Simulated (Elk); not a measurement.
The structure in question:

```
CELL_PARAMETERS angstrom
3.92952 0.00000 0.00000
0.00000 3.92952 0.00000
0.00000 0.00000 3.92952
ATOMIC_POSITIONS crystal
Ru 0.00000 0.00000 0.00000
Ru 0.00000 0.50000 0.50000
Ru 0.50000 0.00000 0.50000
Ru 0.50000 0.50000 0.00000
```

Summarise the structure in words.

Answer. The element is ruthenium. The symmetry is that of Fm-3m (No. 225), on a face-centred cubic lattice. In terms of structure types, this is face-centred cubic (Cu type). The cell holds four atoms. The neighbours of Ru are twelve Ru in a cuboctahedral arrangement at 2.78 Å. The bonds build a three-dimensional framework.

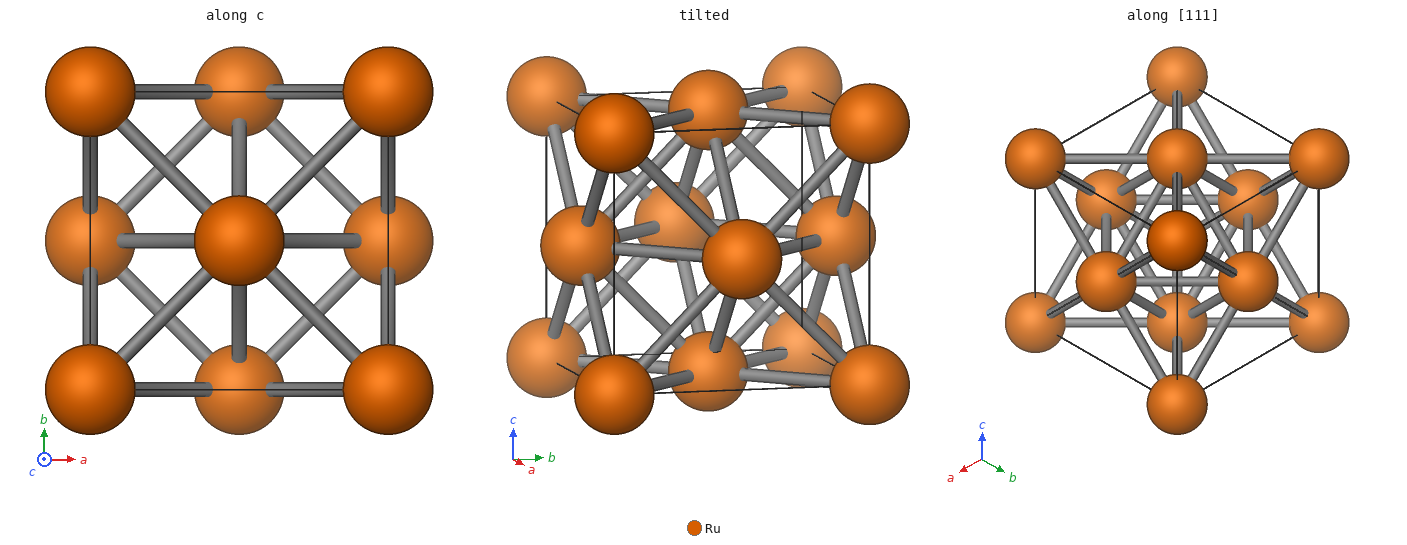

A ball-and-stick rendering, viewed along the c axis, slightly off an axis and along [111]. The conventional unit cell is outlined; an atom on or near a face, edge or corner is repeated at each equivalent position.

Origin of the cell: a structure as deposited in the Crystallography Open Database. The cell was then strained or its atoms displaced on purpose. Elk was used for an electronic-structure calculation on it.

The Elk run behind this needed 16 s of wall time on one thread (processor not recorded). Launch command: `OMP_NUM_THREADS=1 elk`.
